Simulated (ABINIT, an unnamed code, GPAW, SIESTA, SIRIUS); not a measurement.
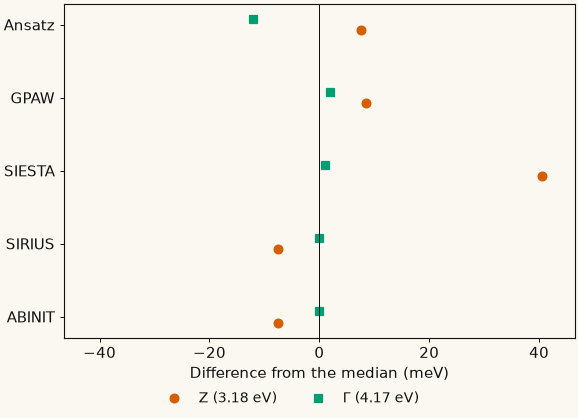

Direct gap at each named k point, for CaC$_{2}$, space group I4/mmm (No. 139), 3 atoms in the primitive cell; a = 3.869 Å, c = 6.404 Å (tetragonal axes). Five programs ran PBEsol (no spin polarisation, no spin-orbit coupling) on the same cell and 10×10×10 k mesh. The plot shows each result less the median of the plane-wave runs, which the legend gives. In reduced coordinates of the cell that was run, Z is (0.5, 0.5, −0.5). The smallest gap over all k points computed is less than these values: 1.22 eV in the unnamed code, from the valence top at Z to the conduction bottom at X.

> What spread should one expect between these programs?

The plane-wave programs (unnamed code, GPAW, SIRIUS and ABINIT) agree within 17 meV at these points. SIESTA departs by up to +41 meV (at Z).

| program | kind | valence electrons | Z (eV) | Γ (eV) |
| --- | --- | --- | --- | --- |
| ABINIT | plane waves | 18 | 3.172 | 4.165 |
| SIRIUS | plane waves | 18 | 3.172 | 4.165 |
| SIESTA | local basis | 18 | 3.220 | 4.166 |
| GPAW | plane waves | 18 | 3.188 | 4.167 |
| unnamed code | plane waves | 18 | 3.187 | 4.153 |

Settings. PseudoDojo NC SR PBEsol v0.4.1 standard, 1116 eV cutoff, Fermi-Dirac smearing of 0.05 eV (ABINIT 10.8.3 (patched build)). PseudoDojo 0.4.1 PBEsol standard (scalar relativistic), 1127 eV cutoff, Fermi-Dirac smearing of 0.05 eV (SIRIUS). PseudoDojo 0.4 standard (PBEsol files), Fermi-Dirac smearing of 0.05 eV (SIESTA 5.4.2). PAW data sets generated in the run's folder for this functional, 800 eV cutoff, Fermi-Dirac smearing of 0.05 eV (GPAW). Unnamed-code PAW, 420 eV cutoff, Fermi-Dirac smearing of 0.05 eV (unnamed code).

LDA, GGA and most meta-GGA functionals understate gaps. The cell comes from a database of computed structures, and whether it is the stable form of this composition wasn't checked. The unnamed code: the PAW data sets were made with another functional. SIESTA: the basis of atomic orbitals isn't converged, which shifts gaps and empty levels.

Wall times with 3 atoms in the input: PBEsol single point in the unnamed code, 5.2 s on one thread. The hosts were shared with other jobs. The unnamed code was a development build.
